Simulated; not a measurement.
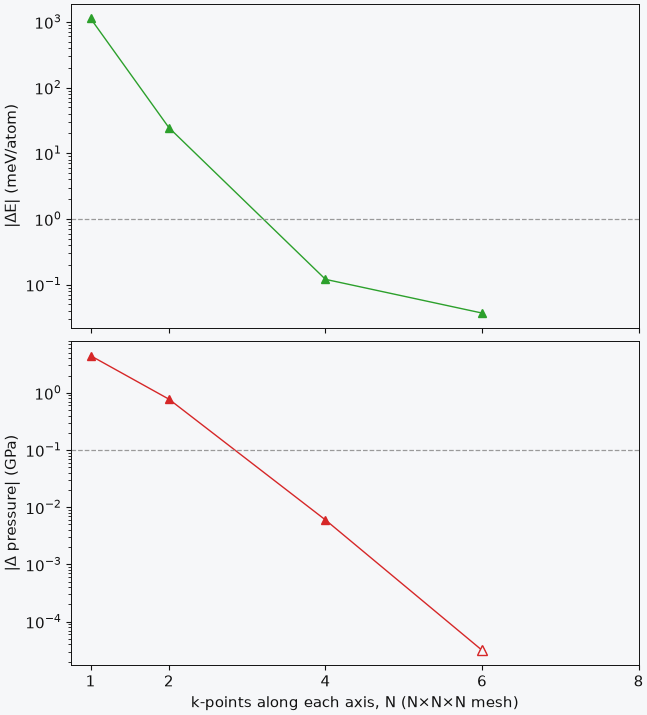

Scan of the k-point mesh.
- system: Al₂Ru (P1, 6 atoms in the cell)
- method: unnamed code, DFT r2SCAN, scalar-relativistic, plane waves, PAW; cutoff 500 eV, Gaussian smearing of 0.01 eV
ΔE is the free energy less its value at the densest setting, 8×8×8.
Dashed lines or grey bands mark the tolerance: 1 meV/atom and 0.1 GPa.
On logarithmic panels, open markers lie below the reference value and filled ones above.
The atoms sit off their equilibrium sites.

What is enough for the free energy to 1 meV/atom?

The free energy is within 1 meV/atom of the densest setting's value from 4×4×4 on. It is off by 1100 meV/atom at 1×1×1 and 25 meV/atom at 2×2×2 (always above it). The system has a gap, so the error falls steeply with the mesh.

And the pressure, to 0.1 GPa?

The pressure is within 0.1 GPa of the densest setting's value from 4×4×4 on. It is off by 4.4 GPa at 1×1×1 and 0.77 GPa at 2×2×2.

Cost: 5 timed runs behind this (r2SCAN single point; inputs of 6 atoms) needed 7 s to 2.3 min of wall time each (median 21 s), on one thread of Arm Neoverse V2. The hosts were shared, so the times are rough. The program was a development build.
